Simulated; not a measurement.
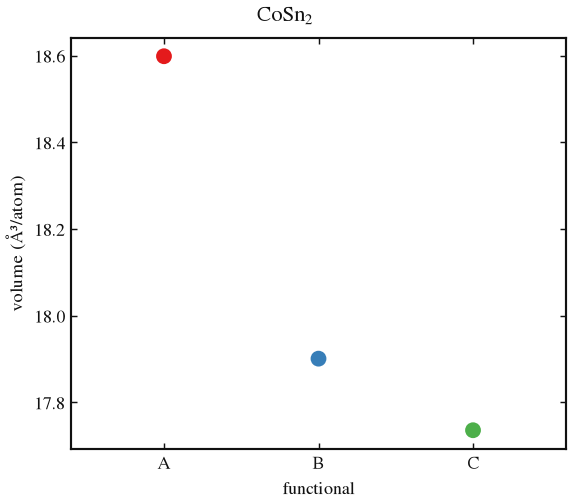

Plotted: volume by functional for CoSn₂, space group I4/mcm (No. 140). The labels are replaced by letters. In alphabetical order the cases are: PBE; PBE+D3(BJ); PBEsol.

Cell as given: a = 5.263 Å, b = 5.263 Å, c = 5.263 Å, α = 105.59°, β = 105.59°, γ = 117.55°; 6 atoms.

Method: volume and cell lengths of one structure relaxed by several density functionals; plane waves with PAW datasets, Γ-centred k mesh. All runs: no spin polarisation.

occupations Gaussian; smearing width 0.1 eV.

The space group named is that of the starting cell.

Question: Which letter stands for which functional?

Answer: A: PBE (18.6 Å³/atom); B: PBE+D3(BJ) (17.9 Å³/atom); C: PBEsol (17.7 Å³/atom).

Note: no spin polarisation, a magnetic state may lie lower.

Timing: 3 of the runs behind this (inputs of 6 atoms) took 58 to 88 s of wall time each, on 1 to 2 threads of Arm Neoverse V1 or Intel Xeon 6975P-C (Granite Rapids). The hosts were shared, and the program was a development build.
